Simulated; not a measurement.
**C₁₃O: single-point calculation (part 1 of 2)**

- system: C₁₃O (slab, 14 atoms in the cell)
- method: DFT PBE+D3(BJ), scalar-relativistic, plane waves, PAW, PAW set soft_1, no spin polarisation

The structure derives from an entry of the Crystallography Open Database. Figures and captions count atoms from 1; the log counts them from 0 in places.

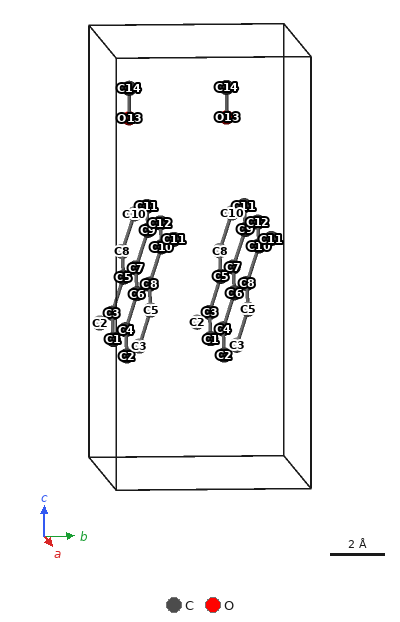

*The structure (ball-and-stick view of the 1 × 2 repeat of the cell, with the vacuum cut short, seen slightly off an axis; neighbours outside the cell are drawn fainter; atoms are numbered from 1 in the order of the input).*

**Key numbers**

| quantity | value |
| --- | --- |
| outcome | converged |
| electrons treated | 58 |
| free energy | −3816.3851 eV |
| work function, top face | 6.61 eV |
| work function, bottom face | 6.85 eV |
| Fermi energy | −2.761 eV |
| gap on the k-point mesh | none (metallic) |
| work function (upper face) | 6.61 eV |
| largest force (length of the vector) | 3.339 eV/Å |
| hardware | 1 thread of AMD EPYC (Zen 3), 32 GiB of memory available, shared host |
| wall time | 72 s |
| peak memory | 0.73 GiB |

The program warns: the exchange-correlation potential is rough where the density is thin.

**The input**
```yaml
crystal:
  lattice:
    - [4.9292228642, 0.0, 0.0]
    - [0.6166368893, 3.558657877, 0.0]
    - [0.0, 0.0, 23.8476438428]
  atoms:
    - { symbol: C, position: [0.3564276876, 0.1499632917, 0.167731455] }
    - { symbol: C, position: [0.8564276876, 0.1499632917, 0.167731455] }
    - { symbol: C, position: [0.0989390266, 0.2099625279, 0.1962045776] }
    - { symbol: C, position: [0.5989390266, 0.2099625279, 0.1962045776] }
    - { symbol: C, position: [0.0841110447, 0.3299262015, 0.2531343088] }
    - { symbol: C, position: [0.5841110447, 0.3299262015, 0.2531343088] }
    - { symbol: C, position: [0.3266667321, 0.3895095623, 0.2808506109] }
    - { symbol: C, position: [0.8266667321, 0.3895095623, 0.2808506109] }
    - { symbol: C, position: [0.3105178165, 0.5194459265, 0.3401478832] }
    - { symbol: C, position: [0.8105178165, 0.5194459265, 0.3401478832] }
    - { symbol: C, position: [0.0532190674, 0.5779314599, 0.3647171142] }
    - { symbol: C, position: [0.5532190674, 0.5779314599, 0.3647171142] }
    - { symbol: O, position: [0.3032190674, 1.3279314599, 0.5198687101] }
    - { symbol: C, position: [0.3032190674, 1.3279314599, 0.5680915034] }
basis:
  ecutwfc: 420
kpoints:
  mp_grid: { grid: [6, 8, 1] }
hamiltonian:
  xc: pbe
  pseudopotentials: { kind: paw, paw: { folder: soft_1 } }
  dispersion: d3bj
scf:
  occupations: { method: gaussian, width: 0.05 }
output:
  forces: true
  eigenvalues: true
  write_density: true
  write_potential: true
  elf: true
  volumetric_format: npy
efield:
  axis: 3
  dipole_correction: true
  ramp_width: 0.04
```

Launched with:
```bash
dft run input.yaml --threads 1 --pin off --max-ram 3072MiB --backend cpu --events-out ev --progress --plain --runs-dir out
```

**The program's output**
```
Engine: dft, x86_64-unknown-linux-gnu
Pseudopotentials: kind: paw
Pseudopotential: C, paw, valence charge 4, recommended cutoff 420 eV (normal), [file]
Pseudopotential: O, paw, valence charge 6, recommended cutoff 420 eV (normal), [file]
Functional definition: PBE
  parameter kappa = 0.804
  parameter beta = 0.06672455060314922
  exchange = pbe_x(kappa = kappa, mu = beta*pi^2/3)
  correlation = pbe_c(beta = beta)
Crystal: 14 atoms, lattice volume = 418.321 Å³
Basis set: ecut = 420 eV, 8139 PW (Γ), exchange–correlation on 72×50×320 points (8 copies of the dense FFT grid, shifted against one another)
Bands: 43, of which v1, the nominal top of the filled ones, is band 29 counted from 1 (28 counted from 0)
Symmetry: 1 space group operations
Space group: P1 (ITA 1), of the structure as read, at distance tolerance 7.5e-5 Å
k-points: 26 of 48 (time reversal used)
Non-local potential: C, projectors of the file, l = 0: 2, l = 1: 2, l = 2: 1
Non-local potential: O, projectors of the file, l = 0: 2, l = 1: 2, l = 2: 1
PAW form: soft (Blöchl's): semilocal exchange-correlation on the pseudo side does not see the compensation charge
PAW one-centre angular grid: C, 110 points (default); XC on 64 Gauss nodes
PAW one-centre angular grid: O, 110 points (default); XC on 64 Gauss nodes
Initial wavefunctions: pseudopotential atomic-orbital guess
Functional: x = pbe(κ = 0.804, μ = 0.2195149727645171), c = pbe(β = 0.06672455060314922)
SCF iter   1: F=—  HF=-3822.886334 eV  |F-HF|=—  |Δ(HF+E_count)|=         —  Δρ=6.88e-2  dr2=2.05e1  ethr=3.10e-3  p=-0.000 e·Å  D=-3.15e-7 V/Å  ΔV_dip=0.00 eV  dr2_dipole=1.46e0  V_vac-E_F(+/−)=8.69/8.69 eV  ⟨swp⟩=8.4  Hψ=5748  notcnv=0  defer=80
efield: sawtooth ramp at fractional position 0.8479 (placed from the atoms, in the widest stretch of the axis that holds none; the zero of the levels goes with the place), width 0.0400; the density the first Hamiltonian is built on has a dipole p = -0.000 e·Å; the dipole correction subtracts the counter field D = -3.15e-7 V/Å, which shifts the + side's vacuum level by +0.00 eV against the − side's; the planar-averaged density in the ramp window peaks in size at 5.6e-7 e/Å³
preconditioner: auto → LDOS  [metal: Δε(μ)=0.014 eV  Ē_g=13.424 eV  σ=0.050 eV  W_gap=0.16  n_scr=50 (ndim 8)  ℏωp=13.6 eV  f_vac=0.561  D(μ)=9.57/eV (n_scr^D=56)  β→1.0]
SCF iter   2: F=—  HF=-3819.100325 eV  |F-HF|=—  |Δ(HF+E_count)|=    3.79e0  Δρ=5.89e-2  dr2=1.59e1  ethr=3.10e-3  p=0.194 e·Å  D=8.38e-2 V/Å  ΔV_dip=-2.00 eV  dr2_dipole=9.62e-1  V_vac-E_F(+/−)=6.01/8.00 eV  ⟨swp⟩=3.5  Hψ=3226  notcnv=0  defer=187
SCF iter   3: F=—  HF=-3825.497227 eV  |F-HF|=—  |Δ(HF+E_count)|=    6.40e0  Δρ=8.72e-2  dr2=1.28e2  ethr=3.10e-3  p=-0.385 e·Å  D=-1.66e-1 V/Å  ΔV_dip=3.97 eV  dr2_dipole=5.84e1  V_vac-E_F(+/−)=11.49/7.52 eV  ⟨swp⟩=4.0  Hψ=3618  notcnv=0  defer=210  recentre
SCF iter   4: F=—  HF=-3816.977316 eV  |F-HF|=—  |Δ(HF+E_count)|=    8.52e0  Δρ=2.46e-2  dr2=7.78e0  ethr=3.10e-3  p=0.432 e·Å  D=1.87e-1 V/Å  ΔV_dip=-4.46 eV  dr2_dipole=4.12e0  V_vac-E_F(+/−)=3.26/7.72 eV  ⟨swp⟩=3.8  Hψ=2744  notcnv=0  defer=181
SCF iter   5: F=—  HF=-3816.458815 eV  |F-HF|=—  |Δ(HF+E_count)|=   5.19e-1  Δρ=8.05e-3  dr2=5.99e-1  ethr=3.10e-3  p=0.226 e·Å  D=9.78e-2 V/Å  ΔV_dip=-2.33 eV  dr2_dipole=1.05e-1  V_vac-E_F(+/−)=5.33/7.66 eV  ⟨swp⟩=2.5  Hψ=2260  notcnv=0  defer=161
SCF iter   6: F=—  HF=-3816.406785 eV  |F-HF|=—  |Δ(HF+E_count)|=   5.20e-2  Δρ=3.69e-3  dr2=2.05e-1  ethr=1.03e-3  p=0.100 e·Å  D=4.32e-2 V/Å  ΔV_dip=-1.03 eV  dr2_dipole=4.11e-2  V_vac-E_F(+/−)=6.30/7.33 eV  ⟨swp⟩=2.0  Hψ=1939  notcnv=0  defer=170
SCF iter   7: F=—  HF=-3816.395068 eV  |F-HF|=—  |Δ(HF+E_count)|=   1.17e-2  Δρ=2.53e-3  dr2=6.77e-2  ethr=3.54e-4  p=0.019 e·Å  D=8.20e-3 V/Å  ΔV_dip=-0.20 eV  dr2_dipole=5.47e-3  V_vac-E_F(+/−)=6.87/7.06 eV  ⟨swp⟩=2.0  Hψ=1335  notcnv=0  defer=170
SCF iter   8: F=—  HF=-3816.393918 eV  |F-HF|=—  |Δ(HF+E_count)|=   1.15e-3  Δρ=1.74e-3  dr2=5.26e-2  ethr=1.17e-4  p=-0.028 e·Å  D=-1.23e-2 V/Å  ΔV_dip=0.29 eV  dr2_dipole=2.05e-2  V_vac-E_F(+/−)=7.21/6.92 eV  ⟨swp⟩=2.1  Hψ=1454  notcnv=0  defer=168
SCF iter   9: F=—  HF=-3816.392929 eV  |F-HF|=—  |Δ(HF+E_count)|=   9.90e-4  Δρ=1.13e-3  dr2=2.93e-2  ethr=9.07e-5  p=-0.046 e·Å  D=-1.98e-2 V/Å  ΔV_dip=0.47 eV  dr2_dipole=1.78e-2  V_vac-E_F(+/−)=7.31/6.83 eV  ⟨swp⟩=1.1  Hψ=1170  notcnv=0  defer=166
SCF iter  10: F=—  HF=-3816.389577 eV  |F-HF|=—  |Δ(HF+E_count)|=   3.35e-3  Δρ=5.46e-4  dr2=6.84e-3  ethr=5.05e-5  p=-0.026 e·Å  D=-1.12e-2 V/Å  ΔV_dip=0.27 eV  dr2_dipole=1.90e-3  V_vac-E_F(+/−)=7.11/6.84 eV  ⟨swp⟩=1.0  Hψ=943  notcnv=0  defer=166
SCF iter  11: F=—  HF=-3816.386932 eV  |F-HF|=—  |Δ(HF+E_count)|=   2.65e-3  Δρ=7.17e-4  dr2=3.64e-3  ethr=1.18e-5  p=-0.006 e·Å  D=-2.75e-3 V/Å  ΔV_dip=0.07 eV  dr2_dipole=2.25e-4  V_vac-E_F(+/−)=6.91/6.84 eV  ⟨swp⟩=2.0  Hψ=1665  notcnv=0  defer=164
SCF iter  12: F=—  HF=-3816.386058 eV  |F-HF|=—  |Δ(HF+E_count)|=   8.73e-4  Δρ=4.96e-4  dr2=2.76e-3  ethr=6.27e-6  p=0.000 e·Å  D=2.06e-4 V/Å  ΔV_dip=-0.00 eV  dr2_dipole=2.26e-4  V_vac-E_F(+/−)=6.84/6.84 eV  ⟨swp⟩=2.0  Hψ=1688  notcnv=0  defer=164
SCF iter  13: F=—  HF=-3816.385005 eV  |F-HF|=—  |Δ(HF+E_count)|=   1.05e-3  Δρ=1.63e-4  dr2=2.20e-4  ethr=4.76e-6  p=0.023 e·Å  D=9.79e-3 V/Å  ΔV_dip=-0.23 eV  dr2_dipole=3.66e-5  V_vac-E_F(+/−)=6.62/6.85 eV  ⟨swp⟩=2.0  Hψ=1400  notcnv=0  defer=164
SCF iter  14: F=—  HF=-3816.385013 eV  |F-HF|=—  |Δ(HF+E_count)|=   7.51e-6  Δρ=5.80e-5  dr2=3.03e-5  ethr=3.79e-7  p=0.023 e·Å  D=1.01e-2 V/Å  ΔV_dip=-0.24 eV  dr2_dipole=3.85e-6  V_vac-E_F(+/−)=6.61/6.85 eV  ⟨swp⟩=2.0  Hψ=1377  notcnv=0  defer=161
SCF iter  15: F=—  HF=-3816.385081 eV  |F-HF|=—  |Δ(HF+E_count)|=   6.80e-5  Δρ=3.08e-5  dr2=7.58e-6  ethr=5.23e-8  p=0.024 e·Å  D=1.03e-2 V/Å  ΔV_dip=-0.25 eV  dr2_dipole=9.07e-7  V_vac-E_F(+/−)=6.60/6.85 eV  ⟨swp⟩=2.0  Hψ=1085  notcnv=0  defer=161
SCF iter  16: F=—  HF=-3816.385081 eV  |F-HF|=—  |Δ(HF+E_count)|=   2.78e-7  Δρ=1.60e-5  dr2=3.17e-6  ethr=1.31e-8  p=0.024 e·Å  D=1.04e-2 V/Å  ΔV_dip=-0.25 eV  dr2_dipole=7.48e-7  V_vac-E_F(+/−)=6.60/6.85 eV  ⟨swp⟩=2.0  Hψ=1065  notcnv=0  defer=161
SCF iter  17: F=—  HF=-3816.385081 eV  |F-HF|=—  |Δ(HF+E_count)|=   1.74e-7  Δρ=8.83e-6  dr2=5.91e-7  ethr=5.47e-9  p=0.024 e·Å  D=1.04e-2 V/Å  ΔV_dip=-0.25 eV  dr2_dipole=6.98e-8  V_vac-E_F(+/−)=6.61/6.85 eV  ⟨swp⟩=1.2  Hψ=954  notcnv=0  defer=161
SCF iter  18: F=—  HF=-3816.385081 eV  |F-HF|=—  |Δ(HF+E_count)|=   9.68e-8  Δρ=4.65e-6  dr2=1.89e-7  ethr=1.02e-9  p=0.024 e·Å  D=1.04e-2 V/Å  ΔV_dip=-0.25 eV  dr2_dipole=3.26e-9  V_vac-E_F(+/−)=6.61/6.85 eV  ⟨swp⟩=2.0  Hψ=1402  notcnv=0  defer=161
SCF iter  19: F=-3816.385081 eV  HF=-3816.385081 eV  |F-HF|=3.22e-8  |Δ(HF+E_count)|=   3.21e-8  Δρ=2.93e-6  dr2=8.33e-8  ethr=1.72e-10  p=0.024 e·Å  D=1.04e-2 V/Å  ΔV_dip=-0.25 eV  dr2_dipole=4.20e-9  V_vac-E_F(+/−)=6.61/6.85 eV  ⟨swp⟩=29.3  Hψ=10746  notcnv=0
SCF 1 converged in 19 iterations: F = -3816.385081 eV  dr2 = 8.33e-8
  greatest PAW one-centre occupation: 0.892 electrons in one spin orbital (limit 2), on the O atom at site 12 (counted from 0), in its partial waves of l = 0
```

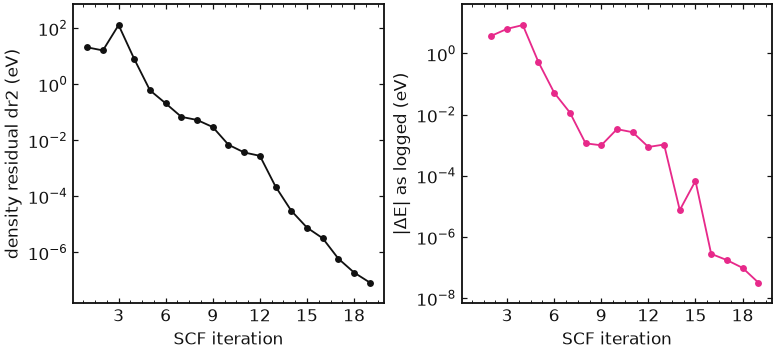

*Convergence of the self-consistent field: density residual dr2 and size of the energy change against the SCF iteration.*

The residual comes down, with one marked jump up, by a factor of about 8, at step 3.
